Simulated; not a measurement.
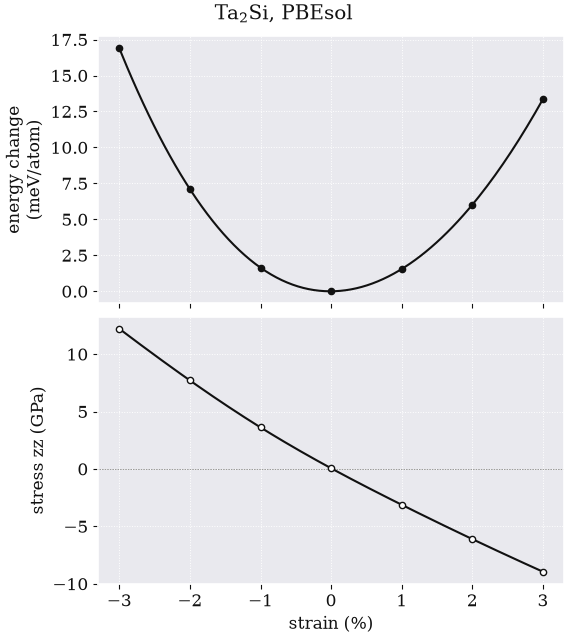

How it was computed, with an electronic-structure code: energy, stress and cell of a relaxed crystal along a series of strains, atoms and what the cell freedom names relaxed within the symmetry; stress is positive in compression; plane waves with PAW datasets, Γ-centred k mesh; energies extrapolated to zero smearing. Level: PBEsol, no spin polarisation.

wave cutoff 420 eV; k mesh 6×6×8; occupations Gaussian; smearing width 0.1 eV; strain kind stretch along c with a and b held; cell freedom cell held, only c stretched.

Structure:
```yaml
crystal:
  lattice:
    - [6.13675, 0.00000, 0.00000]
    - [0.00000, 6.13675, 0.00000]
    - [0.00000, 0.00000, 5.03980]
  atoms:
    - { symbol: Ta, position: [0.33693, 0.16307, 0.50000] }
    - { symbol: Ta, position: [0.83693, 0.33693, 0.50000] }
    - { symbol: Ta, position: [0.16307, 0.33693, 0.00000] }
    - { symbol: Ta, position: [0.66307, 0.16307, 0.00000] }
    - { symbol: Ta, position: [0.83693, 0.66307, 0.00000] }
    - { symbol: Ta, position: [0.33693, 0.83693, 0.00000] }
    - { symbol: Ta, position: [0.66307, 0.83693, 0.50000] }
    - { symbol: Ta, position: [0.16307, 0.66307, 0.50000] }
    - { symbol: Si, position: [0.00000, 0.00000, 0.25000] }
    - { symbol: Si, position: [0.00000, 0.00000, 0.75000] }
    - { symbol: Si, position: [0.50000, 0.50000, 0.75000] }
    - { symbol: Si, position: [0.50000, 0.50000, 0.25000] }
```

Figure. Energy change and stress zz against strain for Ta₂Si, space group I4/mcm (No. 140).

The energy rises on both sides of the starting structure, which is therefore the lowest of these points. The energy change is 16.89 meV/atom at strain −3 % and 13.36 meV/atom at 3 %; the lowest computed point is at strain 0 % (0.00 meV/atom). The stress zz falls from 12.21 GPa at strain −3 % to −8.95 GPa at 3 %, and changes sign near 0 %. The solid is metallic at every point.

Wall time of the runs with 12 atoms in the input: PBEsol single point, 60 s on one thread of Intel Xeon Platinum 8259CL (Skylake/Cascade Lake); PBEsol relaxation (6 runs), 2.5 to 3.1 min each on one thread of Arm Neoverse V1. Launch command: `dft run input.yaml --threads 1 --pin off --max-ram 2560MiB --backend cpu --events-out ev --progress --plain --runs-dir out`. The times give a sense of scale, and aren't a controlled comparison. The hosts were shared with other jobs. The program was a development build.
